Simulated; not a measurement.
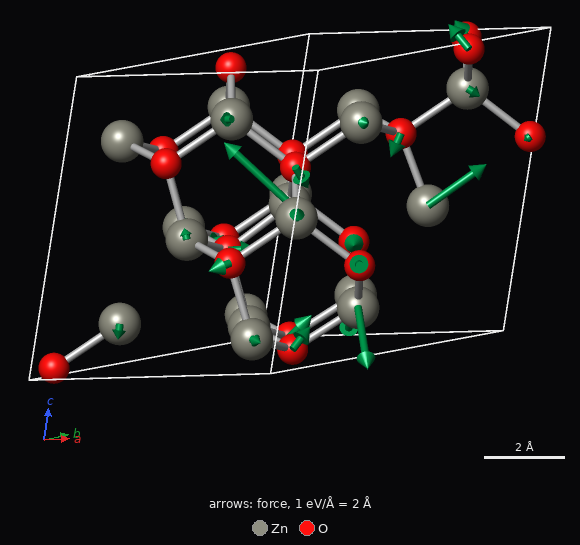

Starting geometry of a defect cell of composition Zn$_{18}$O$_{17}$ (cell charge +2) with the computed forces as green arrows. A ball-and-stick model of the cell of the calculation (origin shifted), seen from a free direction.

Computed with DFT PBE, scalar-relativistic, plane waves, PAW. Settings: plane-wave cutoff 420 eV; k-point mesh 2 × 2 × 2; occupations gaussian; smearing width 0.02 eV; mesh shifted by (0.5, 0.5, 0.5); collinear spin; atoms relaxed in a fixed cell; force threshold 0.03 eV/Å; at most 40 steps.

**Is this structure relaxed? If not, where do the atoms go?**

It isn't relaxed: the largest force vector, on a Zn atom, is 1.14 eV/Å. The final displacements follow the starting forces only in part (cosine between the two patterns 0.76). The largest moves, 0.30 Å, are those of Zn atoms. By element the largest moves are Zn 0.30 Å, O 0.03 Å. The cell stays as it was. Some distances before and after: O–Zn 1.969 → 1.913 Å, O–Zn 1.947 → 1.917 Å, O–Zn 1.996 → 1.980 Å, O–Zn 2.016 → 2.030 Å. Among the angles between lasting bonds that change: Zn–O–Zn 106.6° → 97.7°, Zn–O–Zn 103.8° → 95.5°, Zn–O–Zn 111.9° → 119.8°. The energy falls by 0.611 eV per cell of the calculation in 4 geometry steps. The largest force component goes from 1.1 to 0.0053 eV/Å. The program noted that the starting moments weren't kept.

Limits of the set-up: the periodic images lie only 7.8 Å apart, so the values are limited by the cell's size; the cell is charged, on a uniform background, and energies carry no finite-size correction.

Cost: the PBE relaxation behind this (35 atoms in its input) took 4 min (wall time) on 8 threads of Arm Neoverse N1, with a peak memory of 3.3 GiB. Command: `dft run input.yaml --threads 8 --pin off --max-ram 16384MiB --backend cpu --events-out ev --progress --plain --runs-dir out`. The host was shared, so the time is rough. The program was a development build.
